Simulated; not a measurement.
## TiRh: one change and its effect

System: TiRh (P4/mmm, 2 atoms in the cell).
Method of run 1: DFT PBE, scalar-relativistic, plane waves, PAW, no spin polarisation.

The structure derives from an entry of the Crystallography Open Database. Text and figures count atoms from 1; the logs count them from 0 in places.

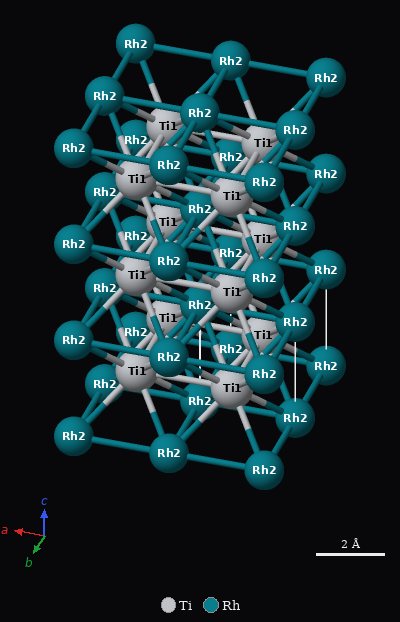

The structure (ball-and-stick view of the cell of the calculation, repeated 2 × 2 × 3, seen at an oblique angle; atoms are numbered from 1 in the order of the input). Near neighbours in the crystal (not all of them lie inside the picture): Ti has 8 Rh at 2.70 Å and 4 Ti at 2.97 Å; Rh has 4 Rh at 2.97 Å and 8 Ti at 2.70 Å.

### Input file, run 1
```yaml
crystal:
  lattice:
    - [2.9660091395, 0.0, 0.0]
    - [0.0, 2.9660091395, 0.0]
    - [0.0, 0.0, 3.4065966396]
  atoms:
    - { symbol: Ti, position: [0.5, 0.5, 0.5] }
    - { symbol: Rh, position: [0.0, 0.0, 0.0] }
basis:
  ecutwfc: 420
kpoints:
  mp_grid: { grid: [14, 14, 12] }
  band_path:
    path:
      - [[0.0, 0.0, 0.0], [0.0, 0.5, 0.0], [0.5, 0.5, 0.0], [0.0, 0.0, 0.0], [0.0, 0.0, 0.5], [0.0, 0.5, 0.5], [0.5, 0.5, 0.5], [0.0, 0.0, 0.5]]
      - [[0.0, 0.5, 0.0], [0.0, 0.5, 0.5]]
      - [[0.5, 0.5, 0.0], [0.5, 0.5, 0.5]]
    npoints: 14
hamiltonian:
  xc: pbe
scf:
  occupations: { method: gaussian, width: 0.1 }
  n_extra_bands: 6
output:
  forces: true
  stress: true
  eigenvalues: true
  populations: true
  dos: { projected: true, de: 0.02, nscf_kmesh: { grid: [21, 21, 18] } }
  bader: true
  write_density: true
  write_potential: true
  elf: true
  volumetric_format: npy
```

Launched with:
```bash
dft run input.yaml --threads 1 --pin off --max-ram 2560MiB --backend cpu --events-out ev --progress --plain --runs-dir out
```

Hardware: 1 thread of Arm Neoverse V2, 24 GiB of memory available, shared host.

### Output, shortened to warnings, some set-up lines, iterations and results (run 1)
```
Basis set: ecut = 420 eV, 575 PW (Γ), exchange–correlation on 40×40×48 points (8 copies of the dense FFT grid, shifted against one another)
Symmetry: 16 space group operations
k-points: 252 of 2352
Initial density: superposition of atomic densities (neutral atoms: chi_scale 0, normalization atom), corrected by the library's trained network
[...]
SCF iter   1: F=—  HF=-8904.040210 eV  |F-HF|=—  |Δ(HF+E_count)|=         —  Δρ=4.19e-3  dr2=1.30e-3  ethr=1.77e-3  ⟨swp⟩=4.4  Hψ=20274  notcnv=0
SCF iter   2: F=—  HF=-8904.040569 eV  |F-HF|=—  |Δ(HF+E_count)|=   3.59e-4  Δρ=1.79e-3  dr2=2.84e-4  ethr=4.48e-6  ⟨swp⟩=2.1  Hψ=9085  notcnv=0
SCF iter   3: F=—  HF=-8904.040545 eV  |F-HF|=—  |Δ(HF+E_count)|=   2.37e-5  Δρ=2.80e-4  dr2=1.81e-5  ethr=9.78e-7  ⟨swp⟩=2.5  Hψ=8766  notcnv=0
SCF iter   4: F=—  HF=-8904.040559 eV  |F-HF|=—  |Δ(HF+E_count)|=   1.41e-5  Δρ=1.02e-4  dr2=2.81e-6  ethr=6.23e-8  ⟨swp⟩=2.5  Hψ=6469  notcnv=0
SCF iter   5: F=-8904.040559 eV  HF=-8904.040559 eV  |F-HF|=3.90e-9  |Δ(HF+E_count)|=   7.06e-7  Δρ=1.22e-5  dr2=1.92e-8  ethr=9.70e-9  ⟨swp⟩=2.4  Hψ=7673  notcnv=0
SCF iter   6: F=-8904.040559 eV  HF=-8904.040559 eV  |F-HF|=2.26e-10  |Δ(HF+E_count)|=   1.54e-9  Δρ=2.12e-6  dr2=6.76e-10  ethr=6.62e-11  ⟨swp⟩=7.8  Hψ=30358  notcnv=0
SCF 1 converged in 6 iterations: F = -8904.040559 eV  dr2 = 6.76e-10
NSCF: frozen V_eff on 129 k-points
NSCF: frozen V_eff on 660 k-points
SCF converged after 6 iterations
Free energy (F): -8904.040559 eV
Harris-Foulkes:  -8904.040559 eV  (|F-HF|=2.26e-10)
Internal energy: -8904.025098 eV  (E = F + TS)
E sigma→0 (E₀):  -8904.032828 eV
Entropy (-TS):   -0.015461 eV (-7.730 meV/atom)
Fermi energy:    18.395413 eV
--- Per-component energies (eV) ---
  E_band       = -261.050941
  E_kinetic    = 846.313441
  E_local      = -2479.994214  (includes V_loc(G=0)·N_el)
  E_nonlocal   = 361.330638
  E_hartree    = 927.191001
  E_xc         = -320.348464
  E_vxc        = -401.811822  (∫ρ·V_xc dr)
  E_paw        = -4633.989304  (= ΣΔE_a)
  E_vpaw       = -441.271314  (= ΣTr[D̂ρ^β])
  E_aug_tail   = 0.000981  (compensation charges beyond the density's cutoff)
  E_ewald      = -3604.529177
  E_smearing   = -0.015461  (= −TS)
  E_closure    = 0.000000  (closes the sum)
  Σ components = -8904.040559   (vs F -8904.040559, Δ=0.00e0)
--- Forces (eV/Å), atoms counted from 1 ---
  atom   1  Ti     0.00000000     0.00000000     0.00000000
  atom   2  Rh    -0.00000000    -0.00000000     0.00000000
  max |Σ_I F_I| component: 1.46e-29 eV/Å
--- Stress (GPa, compression-positive) ---
       -0.021060       0.000000       0.000000
        0.000000      -0.021060       0.000000
        0.000000       0.000000       0.015360
  P = ⅓ Tr σ = -0.0089 GPa (-0.089 kbar)
--- Löwdin populations: 2 sites ---
  site symbol       q [e]
     0     Ti     11.6377
     1     Rh     17.1274
  spilling = 0.008098 (of n_electrons = 29.000000)
--- Bader charges: 2 sites ---
  site symbol  charge [e]  shift [e]
     0     Ti      1.3199     0.0044
     1     Rh     -1.3199     0.0044
  estimated error of the sums over rays = 3.8e-4 e
```

Run 2 used a changed input.

### The two runs side by side

| quantity | run 1 | run 2 |
| --- | --- | --- |
| outcome | converged | converged |
| free energy per atom (eV) | −4452.0203 | −4407.0581 |
| energy per atom, smearing taken to zero (eV) | −4452.0164 | −4407.0542 |
| gap on the mesh (eV) | 0.00 | 0.00 |
| pressure (GPa) | −0.01 | −7.25 |
| largest force (eV/Å) | 0.000 | 0.000 |
| SCF iterations | 6 | 6 |
| irreducible k-points | 252 | 252 |
| plane waves at Γ | 575 | 575 |
| wall time (shared host) | 28 s | 29 s |

What was changed in the input?

The change (lines with − go, lines with + come):
```diff
-  xc: pbe
+  xc: pbesol
```

The total energies belong to different methods, so their difference says nothing on which is more stable or more accurate. The pressure goes from −0.01 to −7.25 GPa. The functional changes from PBE to PBEsol. Along LDA, PBEsol, PBE and RPBE the binding weakens and the preferred volume grows, so the same cell is under more pressure with the later ones. The number of SCF iterations is the same.

### Output, shortened to warnings, some set-up lines, iterations and results (run 2)
```
Basis set: ecut = 420 eV, 575 PW (Γ), exchange–correlation on 40×40×48 points (8 copies of the dense FFT grid, shifted against one another)
Symmetry: 16 space group operations
k-points: 252 of 2352
Initial density: superposition of atomic densities (neutral atoms: chi_scale 0, normalization atom), corrected by the library's trained network
[...]
SCF iter   1: F=—  HF=-8814.121542 eV  |F-HF|=—  |Δ(HF+E_count)|=         —  Δρ=9.44e-3  dr2=2.56e-2  ethr=1.77e-3  ⟨swp⟩=4.4  Hψ=20299  notcnv=0
SCF iter   2: F=—  HF=-8814.117938 eV  |F-HF|=—  |Δ(HF+E_count)|=   3.60e-3  Δρ=4.90e-3  dr2=7.98e-3  ethr=8.84e-5  ⟨swp⟩=1.7  Hψ=7583  notcnv=0
SCF iter   3: F=—  HF=-8814.116249 eV  |F-HF|=—  |Δ(HF+E_count)|=   1.69e-3  Δρ=4.78e-4  dr2=8.45e-5  ethr=2.75e-5  ⟨swp⟩=2.0  Hψ=6319  notcnv=0  defer=1
SCF iter   4: F=—  HF=-8814.116231 eV  |F-HF|=—  |Δ(HF+E_count)|=   1.79e-5  Δρ=7.40e-5  dr2=1.75e-6  ethr=2.91e-7  ⟨swp⟩=1.4  Hψ=5250  notcnv=0  defer=1
SCF iter   5: F=-8814.116231 eV  HF=-8814.116231 eV  |F-HF|=5.26e-8  |Δ(HF+E_count)|=   8.76e-8  Δρ=1.91e-5  dr2=7.17e-8  ethr=6.05e-9  ⟨swp⟩=2.1  Hψ=6573  notcnv=0  defer=1
SCF iter   6: F=-8814.116231 eV  HF=-8814.116231 eV  |F-HF|=2.15e-9  |Δ(HF+E_count)|=   2.06e-8  Δρ=3.42e-6  dr2=2.83e-9  ethr=2.47e-10  ⟨swp⟩=8.4  Hψ=31541  notcnv=0
SCF 1 converged in 6 iterations: F = -8814.116231 eV  dr2 = 2.83e-9
NSCF: frozen V_eff on 129 k-points
NSCF: frozen V_eff on 660 k-points
SCF converged after 6 iterations
Free energy (F): -8814.116231 eV
Harris-Foulkes:  -8814.116231 eV  (|F-HF|=2.15e-9)
Internal energy: -8814.100734 eV  (E = F + TS)
E sigma→0 (E₀):  -8814.108482 eV
Entropy (-TS):   -0.015497 eV (-7.748 meV/atom)
Fermi energy:    18.242832 eV
--- Per-component energies (eV) ---
  E_band       = -263.774339
  E_kinetic    = 845.493714
  E_local      = -2480.400361  (includes V_loc(G=0)·N_el)
  E_nonlocal   = 364.470770
  E_hartree    = 924.183612
  E_xc         = -317.976191
  E_vxc        = -400.348456  (∫ρ·V_xc dr)
  E_paw        = -4545.759617  (= ΣΔE_a)
  E_vpaw       = -441.359918  (= ΣTr[D̂ρ^β])
  E_aug_tail   = 0.000931  (compensation charges beyond the density's cutoff)
  E_ewald      = -3604.529177
  E_core_change = 0.415584  (= ΣΔE_core)
  E_smearing   = -0.015497  (= −TS)
  E_closure    = 0.000000  (closes the sum)
  Σ components = -8814.116231   (vs F -8814.116231, Δ=0.00e0)
--- Forces (eV/Å), atoms counted from 1 ---
  atom   1  Ti    -0.00000000    -0.00000000     0.00000000
  atom   2  Rh    -0.00000000    -0.00000000     0.00000000
  max |Σ_I F_I| component: 3.55e-30 eV/Å
--- Stress (GPa, compression-positive) ---
       -7.323051       0.000000       0.000000
        0.000000      -7.323051       0.000000
        0.000000       0.000000      -7.110873
  P = ⅓ Tr σ = -7.2523 GPa (-72.523 kbar)
--- Löwdin populations: 2 sites ---
  site symbol       q [e]
     0     Ti     11.6392
     1     Rh     17.1204
  spilling = 0.008287 (of n_electrons = 29.000000)
--- Bader charges: 2 sites ---
  site symbol  charge [e]  shift [e]
     0     Ti      1.3016     0.0045
     1     Rh     -1.3016     0.0045
  estimated error of the sums over rays = 4.3e-4 e
```

For run 2: The cell is under a tension of 7.3 GPa at this level, so it is not at its volume of zero pressure.
